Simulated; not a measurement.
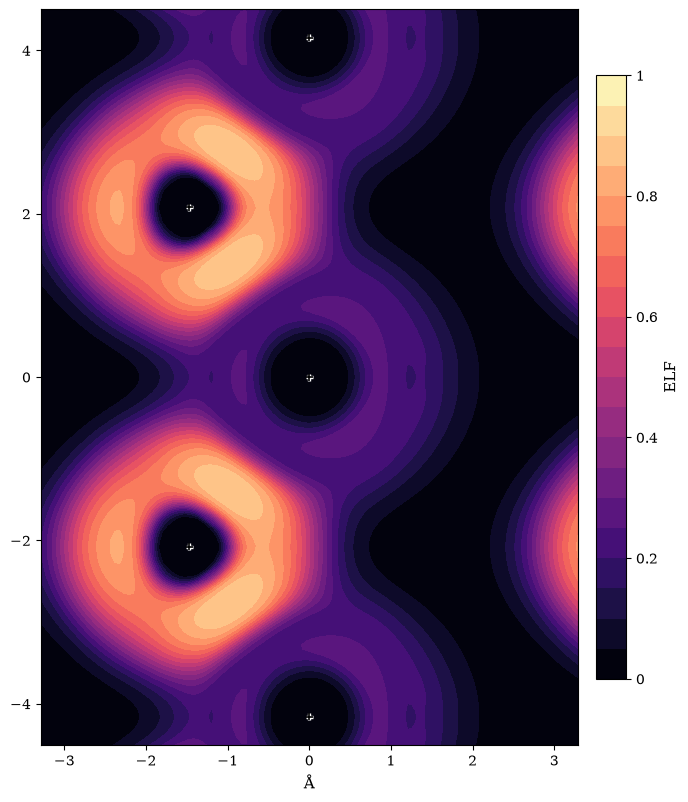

The electron localisation function on a plane through atoms (crosses mark nuclei in the plane).

Method: DFT PBEsol, scalar-relativistic, plane waves, PAW.

Candidates:
A. Hf$_{3}$N$_{2}$, a = 3.23 Å, b = 3.23 Å, c = 23.39 Å, α = 90.00°, β = 90.00°, γ = 120.00°. Space group R-3m; a cell that goes back to a database of computed crystals (as listed there, or changed since), not necessarily the ambient phase; computed pressure about −7 GPa in this cell.
B. InP, a = 5.88 Å, b = 5.88 Å, c = 5.88 Å, α = 90.00°, β = 90.00°, γ = 90.00°. Space group F-43m.

**Which candidate gave the map?**

Candidate B: InP on the (101) plane of the conventional cell, which holds In and P. In–P (2.55 Å): the ELF peaks at about 0.90 in the valence shell of P, 0.9 Å from its nucleus, and is about 0.55 at the midpoint.

Run times: of two timed runs behind this (inputs of 2 to 5 atoms), the shorter needed 15 s of wall time and the longer 3.7 min, on one thread of Arm Neoverse N1 or Intel Xeon Platinum 8259CL (Skylake/Cascade Lake). The hosts were shared with other jobs. The program was a development build.
